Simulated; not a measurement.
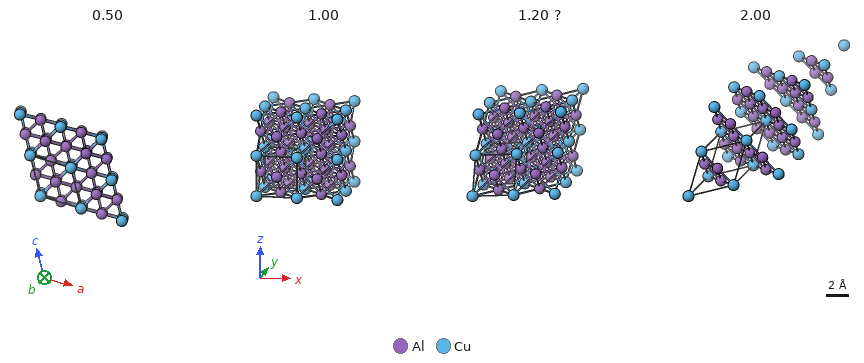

Crystalline Al₃Cu (Pm-3m): the ratio of the cell's length along [111] to its lengths across, counted as 1 for the reference, is changed at fixed volume (a trigonal path), with the atoms kept at their fractional coordinates. x, y and z are the Cartesian axes of the input. The picture is a ball-and-stick view of the cell of the calculation, repeated 2 × 2 × 2 with one cell outlined, seen slightly off an axis.

These are results of DFT PBEsol, scalar-relativistic, plane waves, PAW, not measurements. Set-up: plane-wave cutoff 420 eV; k-point mesh 14 × 14 × 14; occupations gaussian; smearing width 0.15 eV; no spin polarisation. Energies (free energies at the smearing named) are counted from the relaxed crystal.

| axial ratio over its reference value | ΔE (meV/atom) |
| --- | --- |
| 0.50 | 608 |
| 0.60 | 489 |
| 0.71 | 248 |
| 0.85 | 41 |
| 0.93 | 9 |
| 1.00 | 0 |
| 1.08 | 12 |
| 1.20 | ? |
| 1.41 | 288 |
| 1.70 | 806 |
| 2.00 | 1632 |

### Fill in the missing row.

A straight line between the two neighbours gives 112 meV/atom. A cubic through the four nearest rows (1.00, 1.08, 1.41, 1.70) gives, with Lagrange weights, (−0.5488)(0) + (1.2830)(12) + (0.3058)(288) + (−0.0400)(806) = 71 meV/atom. The calculation gives 71 meV/atom, so the cubic is right to the digits shown and the straight line 41 meV/atom too high, as the curve bends upwards here.

The whole profile:

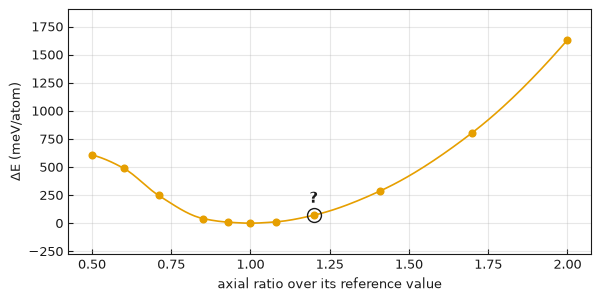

Time and hardware: 11 of the runs behind this (PBEsol single point; inputs of 4 atoms) needed 2.3 to 7.8 s of wall time each (median 5.4 s), on one thread of AMD EPYC 9R45 (Zen 5). Launch command: `dft run input.yaml --threads 1 --pin off --max-ram 2560MiB --backend cpu --events-out ev --progress --plain --runs-dir out`. The hosts were shared, and the program was a development build.
